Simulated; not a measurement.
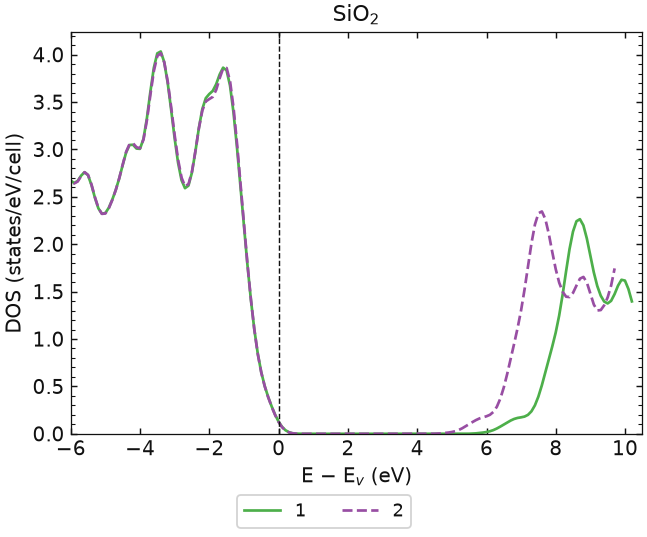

Total densities of states of rutile-type SiO₂, space group P4_2/mnm (No. 136), 6 atoms in the cell (a = 4.233 Å, c = 2.693 Å (tetragonal axes)), by two methods on the same cell. The DOS curves are built from the levels of the k mesh with Gaussians 0.55 eV wide, which also blur the band edges; ripples of that width can come from the mesh. Each is counted from its own valence-band top.

Which curve is which? The methods: PBEsol, r2SCAN (LAPW).

1 is r2SCAN (LAPW); 2 is PBEsol. r2SCAN (LAPW) gives a gap of 5.98 eV and PBEsol gives a gap of 4.98 eV.

Settings. r2SCAN (LAPW): all-electron LAPW, no spin polarisation, no spin-orbit coupling, 6×6×10 k mesh, Fermi-Dirac smearing of 0.05 eV. PBEsol: built-in PAW, no spin polarisation, no spin-orbit coupling, 6×6×10 k mesh, 420 eV cutoff, Fermi-Dirac smearing of 0.05 eV.

Gaps are the smallest over all k points computed. The two runs differ in basis as well. The cell is at −7 GPa in PBEsol and −10 GPa in r2SCAN (LAPW). LDA, GGA and most meta-GGA functionals understate gaps. The usual form of SiO2 is α-quartz. PBEsol: the PAW data sets were made with another functional.

Wall time of the runs with 6 atoms in the input: PBEsol band structure, 5.4 s on 2 threads of Arm Neoverse V1; r2SCAN band structure, 15 s on 4 threads of AMD EPYC 7R43 (Zen 3). The times give a sense of scale, and aren't a controlled comparison. The hosts were shared, so the times are rough. The program was a development build.
